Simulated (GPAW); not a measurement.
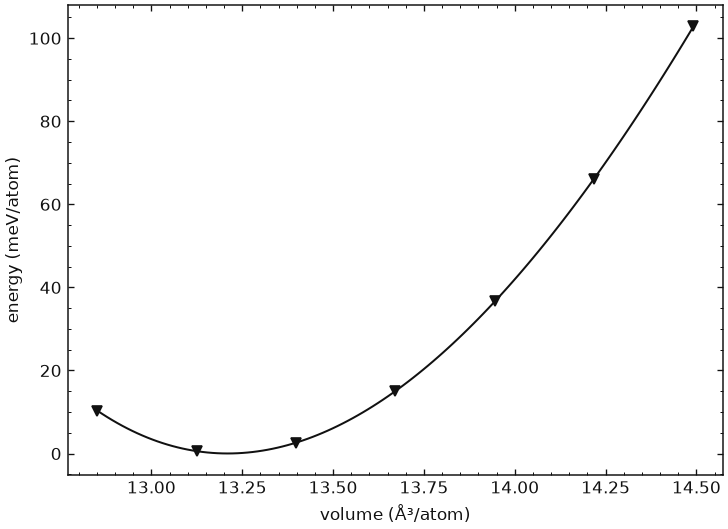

The picture above shows the energy against volume.

Computed with GPAW 26.7.0: PAW DFT in plane waves, on a grid or in atomic orbitals, no spin polarisation; energies at scaled volumes of the given cell, shape and fractions fixed, counted from the fit's minimum, third-order Birch-Murnaghan fit. Level: LDA.

For which of these solids was it computed?
A. SnO₂, P4_2/mnm (No. 136)
B. Rh, Fm-3m (No. 225)
C. SnSe₂, P-3m1 (No. 164)

Answer. B, Rh: energy from 1 meV/atom to 103 meV/atom, V0 13.21 Å³/atom, B0 320 GPa. The others give: SnO₂, energy from 0.37 meV/atom to 31.80 meV/atom, V0 11.84 Å³/atom, B0 215 GPa; SnSe₂, energy from 0.43 meV/atom to 32.01 meV/atom, V0 26.02 Å³/atom, B0 68.3 GPa.

For Rh, limits of the calculation: outside data set cut short.

For SnO₂, limits of the calculation: coarse k mesh; outside data set cut short; the atomic fractions, and in a volume scan the shape, are frozen while scaling, which makes layered, chain and framework solids too stiff.

For SnSe₂, limits of the calculation: outside data set cut short; the atomic fractions, and in a volume scan the shape, are frozen while scaling, which makes layered, chain and framework solids too stiff.

Time and hardware: 3 timed runs behind this (LDA equation of state) needed 1.8 to 6 min of wall time each, on one thread of various Arm Neoverse processors. The hosts were shared with other jobs.
